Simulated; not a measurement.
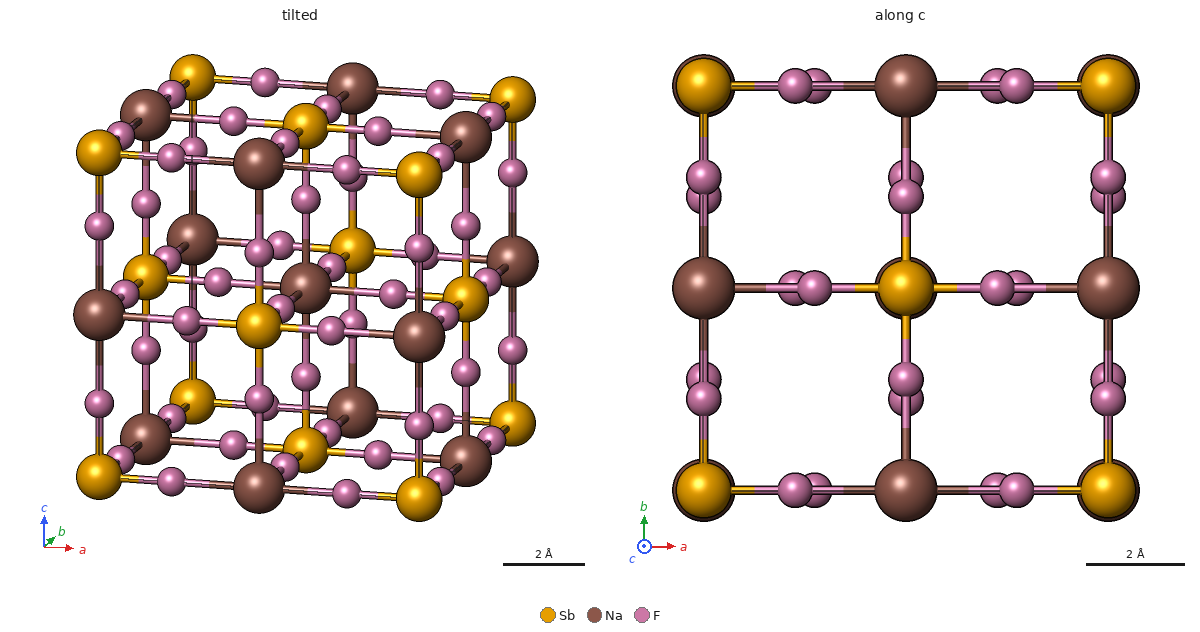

This ball-and-stick model is shown slightly off an axis and along the c axis. The lines enclose the conventional unit cell; boundary atoms appear with their images.

NaSbF$_{6}$, space group Fm-3m (No. 225), a = 8.30 Å, b = 8.30 Å, c = 8.30 Å, α = 90.00°, β = 90.00°, γ = 90.00°.

Method used: DFT, PAW plane waves, PBE. It ran with plane-wave cutoff 420 eV, k-points about 0.22 Å⁻¹ apart, Fermi-Dirac smearing of 0.1 eV, no spin polarisation.

**What is the band gap, if any?**

An insulator at this level, with a gap of 5.59 eV on the k-mesh (the true edges may lie between mesh points, so the gap can be somewhat smaller).

**Under what pressure is the structure?**

The computed pressure is 5.4 GPa (compressed: it would expand).

Provenance: a structure as deposited in the Crystallography Open Database, scaled to 103.9 % of the listed volume; not relaxed. It went into a calculation with the program.

At this level of theory the cell isn't at rest (compressed, at 5 GPa and force components up to 1.0 eV/Å), so its distances can differ from those at equilibrium, the more so the softer the solid.

Cost: the run behind this (8 atoms in its input) needed 50 s on one thread (processor not recorded). The program was a development build.
